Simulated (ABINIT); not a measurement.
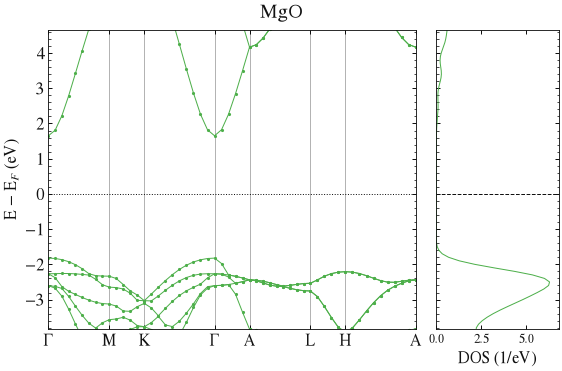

Band structure and density of states. Energies are counted from the Fermi level. The path runs straight from each named point to the next. The DOS curve is built from the levels of the k mesh with Gaussians 0.55 eV wide, which also blur the band edges; ripples of that width can come from the mesh.

Question: What lattice type does the k path imply?

Answer: A hexagonal (primitive) lattice: the path Γ–M–K–Γ–A–L–H–A runs through the special points of its Brillouin zone.

Structure: wurtzite MgO, space group P6_3mc, 4 atoms in the cell; a = 3.308 Å, c = 4.983 Å (hexagonal axes).

ABINIT; PBE, JTH PAW PBE v2.0, no spin polarisation, no spin-orbit coupling, 9×9×6 k mesh, 626 eV cutoff, Fermi-Dirac smearing of 0.05 eV.

Question: Metal, semiconductor or insulator, and what is the gap?

Answer: The bands leave a gap. The gap along this path is 3.47 eV and direct: both edges lie at Γ.

Question: How many bands meet at the valence-band top?

Answer: The top valence level at Γ is a single band, not degenerate (spin aside).

LDA, GGA and most meta-GGA functionals understate gaps. The cell is at 3 GPa in this functional. The usual form of MgO is rocksalt.

The PBE band structure behind this (4 atoms in its input) needed 49 s (wall time) on one thread of AMD EPYC 9R45 (Zen 5). The command was `abinit run.abi > log 2>&1`. The host was shared, so the time is rough.
